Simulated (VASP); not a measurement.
# What a change does: single-point calculation on Ga₁₅N₁₆

System: Ga₁₅N₁₆ (defect cell, 31 atoms in the cell).
Method of run A: Kohn-Sham DFT of a periodic cell, PBEsol, VASP PAW PBE potentials, recommended, spin-polarised (VASP 6.6.1).

The structure derives from an entry of the Crystallography Open Database. 

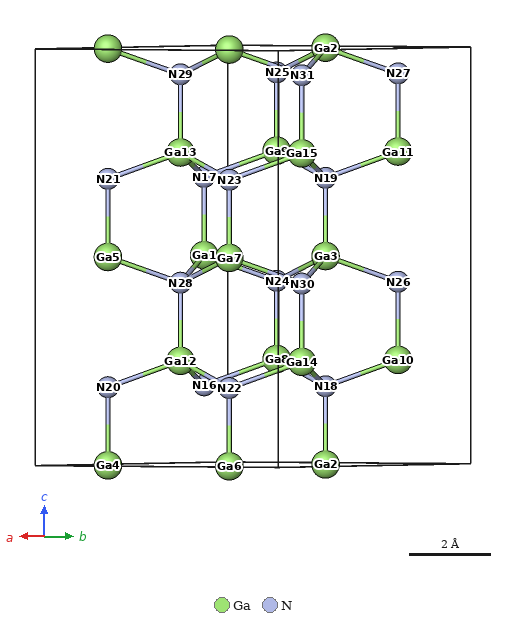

Figure 1. The structure (ball-and-stick view of the cell of the calculation, seen at an oblique angle; atoms are numbered from 1 in the order of the input). Near neighbours in the crystal (not all of them lie inside the picture): Ga has 4 N at 1.95 Å; N has 3 Ga at 1.95 Å; N has 4 Ga at 1.95 Å.

INCAR, run A:
```
SYSTEM = Ga15N16
  PREC = Accurate
  ENCUT = 450
  EDIFF = 1E-5
  ISMEAR = 0
  SIGMA = 0.03
  LREAL = Auto
  LASPH = .TRUE.
  NELM = 120
  ALGO = Normal
  ISIF = 2
  LWAVE = .FALSE.
  LCHARG = .FALSE.
  ISPIN = 2
  MAGMOM = 0 0 0 0 0 0 0 0 0 0 0 0 0 0 0 0.5 0 0 0 0 0 0 0 0 0.5 0 0.5 0 0.5 0 0
  LORBIT = 11
  GGA = PS
  NBANDS = 162
  NELECT = 276.0
```

KPOINTS, run A:
```
Automatic mesh
0
G
  3 3 2
  0 0 0
```

POSCAR, run A:
```
Ga15N16
1.0
    6.3800000000      0.0000000000      0.0000000000
   -3.1900000000      5.5252420762      0.0000000000
    0.0000000000      0.0000000000     10.3780000000
Ga N
15 16
Direct
    0.3333333333      0.1666666667      0.5000000000
    0.3333333333      0.6666666667      0.0000000000
    0.3333333333      0.6666666667      0.5000000000
    0.8333333333      0.1666666667      0.0000000000
    0.8333333333      0.1666666667      0.5000000000
    0.8333333333      0.6666666667      0.0000000000
    0.8333333333      0.6666666667      0.5000000000
    0.1666666667      0.3333333333      0.2500000000
    0.1666666667      0.3333333333      0.7500000000
    0.1666666667      0.8333333333      0.2500000000
    0.1666666667      0.8333333333      0.7500000000
    0.6666666667      0.3333333333      0.2500000000
    0.6666666667      0.3333333333      0.7500000000
    0.6666666667      0.8333333333      0.2500000000
    0.6666666667      0.8333333333      0.7500000000
    0.3333333333      0.1666666667      0.1875000000
    0.3333333333      0.1666666667      0.6875000000
    0.3333333333      0.6666666667      0.1875000000
    0.3333333333      0.6666666667      0.6875000000
    0.8333333333      0.1666666667      0.1875000000
    0.8333333333      0.1666666667      0.6875000000
    0.8333333333      0.6666666667      0.1875000000
    0.8333333333      0.6666666667      0.6875000000
    0.1666666667      0.3333333333      0.4375000000
    0.1666666667      0.3333333333      0.9375000000
    0.1666666667      0.8333333333      0.4375000000
    0.1666666667      0.8333333333      0.9375000000
    0.6666666667      0.3333333333      0.4375000000
    0.6666666667      0.3333333333      0.9375000000
    0.6666666667      0.8333333333      0.4375000000
    0.6666666667      0.8333333333      0.9375000000
```

Launched with:
```bash
cat potpaw_PBE.64/Ga_d/POTCAR potpaw_PBE.64/N/POTCAR > POTCAR
mpirun -np 1 vasp_std > vasp.out
```

Hardware: 1 thread of Intel Xeon (Sapphire Rapids), 256 GiB of memory available, shared host.

OSZICAR and lines of OUTCAR (run A):
```
N       E                     dE             d eps       ncg     rms          rms(c)
DAV:   1     0.443938954785E+04    0.44394E+04   -0.96217E+04  4032   0.287E+03
DAV:   2     0.976230346964E+03   -0.34632E+04   -0.33000E+04  3888   0.833E+02
DAV:   3    -0.721922363638E+02   -0.10484E+04   -0.99129E+03  4822   0.292E+02
DAV:   4    -0.206759074955E+03   -0.13457E+03   -0.13095E+03  4472   0.109E+02
DAV:   5    -0.220948362506E+03   -0.14189E+02   -0.14091E+02  6192   0.361E+01    0.281E+01
DAV:   6    -0.193201571388E+03    0.27747E+02   -0.10724E+02  6872   0.588E+01    0.846E+00
DAV:   7    -0.194414888404E+03   -0.12133E+01   -0.18661E+01  4432   0.121E+01    0.732E+00
DAV:   8    -0.194177224513E+03    0.23766E+00   -0.15414E+00  5488   0.938E+00    0.362E+00
DAV:   9    -0.194169496943E+03    0.77276E-02   -0.72442E-01  4792   0.315E+00    0.191E+00
DAV:  10    -0.194142381309E+03    0.27116E-01   -0.14820E-01  4840   0.235E+00    0.897E-01
DAV:  11    -0.194135748727E+03    0.66326E-02   -0.10463E-01  5272   0.133E+00    0.436E-01
DAV:  12    -0.194136700900E+03   -0.95217E-03   -0.24881E-02  4584   0.660E-01    0.220E-01
DAV:  13    -0.194137008878E+03   -0.30798E-03   -0.45767E-03  5696   0.863E-01    0.109E-01
DAV:  14    -0.194137209682E+03   -0.20080E-03   -0.15065E-03  5848   0.276E-01    0.542E-02
DAV:  15    -0.194137232068E+03   -0.22386E-04   -0.52815E-04  4696   0.236E-01    0.312E-02
DAV:  16    -0.194137240023E+03   -0.79546E-05   -0.19558E-04  5200   0.721E-02    0.199E-02
DAV:  17    -0.194137240717E+03   -0.69363E-06   -0.24590E-05  3048   0.522E-02
   1 F= -.19413724E+03 E0= -.19413724E+03  d E =-.566465E-05  mag=     2.0000
[... from OUTCAR:]
  free energy    TOTEN  =      -194.13724072 eV
  energy without entropy =     -194.13723505  energy(sigma->0) =     -194.13723788
 E-fermi :   5.2898     XC(G=0): -11.6798     alpha+bet :-12.8117
  free  energy   TOTEN  =      -194.1372407165 eV
  energy  without entropy=     -194.1372350519  energy(sigma->0) =     -194.13723788
```

Run B used a changed input.

The two runs side by side:

| quantity | run A | run B |
| --- | --- | --- |
| outcome | converged | converged |
| free energy per atom (eV) | −6.2625 | −6.2553 |
| energy per atom, smearing taken to zero (eV) | −6.2625 | −6.2551 |
| gap on the mesh (eV) | 0.15 | 0.00 |
| net moment of the cell (μB) | 2.00 | 0.35 |
| largest force (eV/Å) | 1.440 | 1.563 |
| SCF iterations | 17 | 35 |
| irreducible k-points | 6 | 6 |
| plane waves at Γ | 7950 | 7950 |

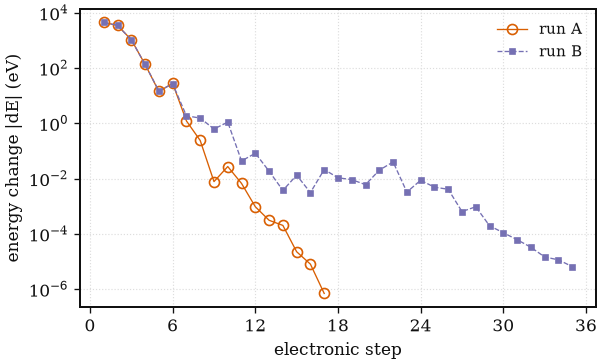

Figure 2. Convergence of the two runs: energy change |dE| against the electronic step. Run A takes 17 steps in all, and run B takes 35.

Which change of the input explains these differences?

The change (lines with − go, lines with + come):
```diff
-  MAGMOM = 0 0 0 0 0 0 0 0 0 0 0 0 0 0 0 0.5 0 0 0 0 0 0 0 0 0.5 0 0.5 0 0.5 0 0
+  MAGMOM = 0 0 0 0 0 0 0 0 0 0 0 0 0 0 0 0.1 0 0 0 0 0 0 0 0 0.1 0 0.1 0 0.1 0 0
```

With the same functional and potentials, run B lies 7.2 meV per atom higher. The gap of 0.15 eV on the mesh closes. The net moment of the cell goes from 2.00 to 0.35 μB. The largest force goes from 1.440 to 1.563 eV/Å. The SCF takes 35 iterations against 17. On the same kind of shared host run B took about 2.7 times as long.

OSZICAR and lines of OUTCAR (run B):
```
N       E                     dE             d eps       ncg     rms          rms(c)
DAV:   1     0.444247005554E+04    0.44425E+04   -0.96032E+04  4008   0.286E+03
DAV:   2     0.974278597298E+03   -0.34682E+04   -0.33060E+04  3888   0.831E+02
DAV:   3    -0.726421081816E+02   -0.10469E+04   -0.99069E+03  4792   0.291E+02
DAV:   4    -0.206259855865E+03   -0.13362E+03   -0.12997E+03  4408   0.109E+02
DAV:   5    -0.220960872645E+03   -0.14701E+02   -0.14595E+02  6280   0.364E+01    0.281E+01
DAV:   6    -0.194222550541E+03    0.26738E+02   -0.12008E+02  6800   0.598E+01    0.129E+01
DAV:   7    -0.196076134390E+03   -0.18536E+01   -0.72567E+01  5728   0.305E+01    0.104E+01
[...]
DAV:  27    -0.193915493312E+03    0.63674E-03   -0.33095E-02  5216   0.369E-01    0.884E-01
DAV:  28    -0.193914543749E+03    0.94956E-03   -0.20170E-03  4392   0.583E-01    0.291E-01
DAV:  29    -0.193914739229E+03   -0.19548E-03   -0.69470E-04  5024   0.111E-01    0.831E-02
DAV:  30    -0.193914848128E+03   -0.10890E-03   -0.22251E-04  4304   0.659E-02    0.165E-01
DAV:  31    -0.193914786795E+03    0.61333E-04   -0.71352E-05  3896   0.626E-02    0.514E-02
DAV:  32    -0.193914819372E+03   -0.32577E-04   -0.22190E-05  2792   0.303E-02    0.114E-01
DAV:  33    -0.193914804863E+03    0.14510E-04   -0.64049E-06  2512   0.372E-02    0.823E-02
DAV:  34    -0.193914793475E+03    0.11388E-04   -0.12786E-05  2776   0.218E-02    0.148E-02
DAV:  35    -0.193914799991E+03   -0.65164E-05   -0.77059E-06  2520   0.116E-02
   1 F= -.19391480E+03 E0= -.19390847E+03  d E =-.126505E-01  mag=     0.3536
[... from OUTCAR:]
  free energy    TOTEN  =      -193.91479999 eV
  energy without entropy =     -193.90214947  energy(sigma->0) =     -193.90847473
 E-fermi :   5.2324     XC(G=0): -11.6835     alpha+bet :-12.8117
  free  energy   TOTEN  =      -193.9147999909 eV
  energy  without entropy=     -193.9021494655  energy(sigma->0) =     -193.90847473
```

Cost: of two timed runs behind this (PBEsol single point; inputs of 31 atoms), the shorter needed 18 min of wall time and the longer 50 min, on one MPI rank of Intel Xeon Platinum 8488C (Sapphire Rapids). The machines were shared, so the times are rough.
